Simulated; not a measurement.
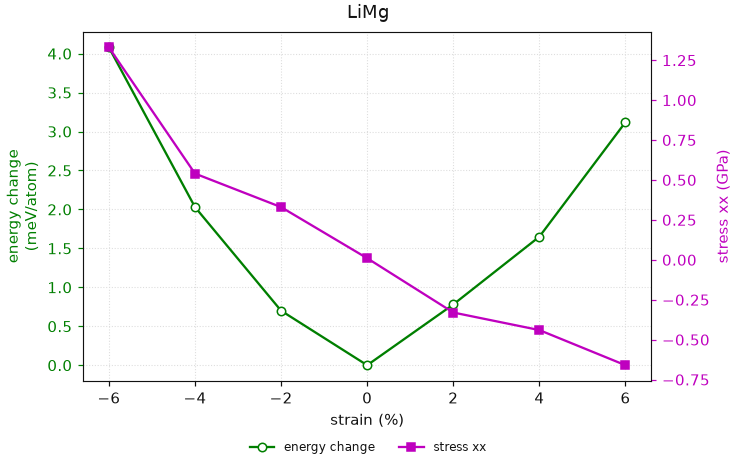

The picture above shows the energy change and stress xx against strain for LiMg, space group Pm-3m (No. 221).

The given structure:
```xyz
2
Lattice="3.4313 0.0000 0.0000 0.0000 3.4313 0.0000 0.0000 0.0000 3.4313" Properties=species:S:1:pos:R:3 pbc="T T T"
Li    0.0000    0.0000    0.0000
Mg    1.7156    1.7156    1.7156
```

Computed with an electronic-structure code: energy, stress and cell of a relaxed crystal along a series of strains, atoms and what the cell freedom names relaxed within the symmetry; stress is positive in compression; plane waves with PAW datasets, Γ-centred k mesh; energies extrapolated to zero smearing. Level: PBE, no spin polarisation.

- wave cutoff: 420 eV
- k mesh: 12×12×12
- occupations: Gaussian
- smearing width: 0.1 eV
- strain kind: uniaxial along a
- cell freedom: lengths b and c free, angles held

**Is the given structure stable along this path?**

Yes: the energy rises on both sides of the starting structure, which is therefore a minimum along this path.

**Read off the course of the stress xx.**

It falls from 1.33 GPa at strain −6 % to −0.66 GPa at 6 %, and changes sign near 0 %.

**Is there a gap?**

No, the levels on the k mesh show a metal at every point.

Wall-clock times with 2 atoms in the input: PBE single point, 1.1 s; PBE cell relaxation (6 runs), 12 to 16 s each. They ran on one thread (processor not recorded). The times give a sense of scale, and aren't a controlled comparison. The program was a development build.
